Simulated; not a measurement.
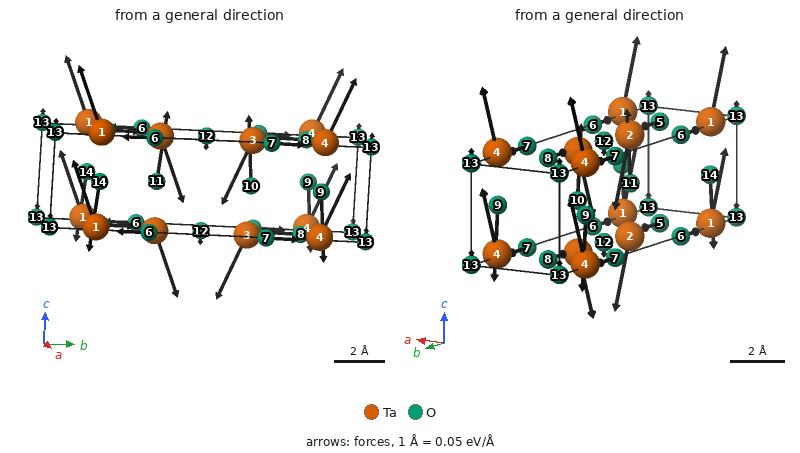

An orthographic spheres-only view of the structure, from two general directions. Lines trace the edges of the simulation cell. The arrows are the computed forces on the atoms.

System: Ta₂O₅. The numbers come from DFT, HSE06, plane waves, PAW, using plane-wave cutoff 420 eV, a 4×2×4 k-point grid, no spin polarisation.

**Are the atoms in equilibrium?**

No. The atoms still feel forces of up to about 0.13 eV/Å, above a usual threshold of 0.01 to 0.03 eV/Å.

It goes back to a structure listed in the Materials Project. Earlier steps of the study may have refined or changed the cell and positions. It went into a calculation with the program.

The HSE06 single point behind this (14 atoms in its input) took 1.9 min of wall time on one NVIDIA H100 GPU, with 2 threads of AMD EPYC 7R13 (Zen 3). The host was shared, and the program was a development build.
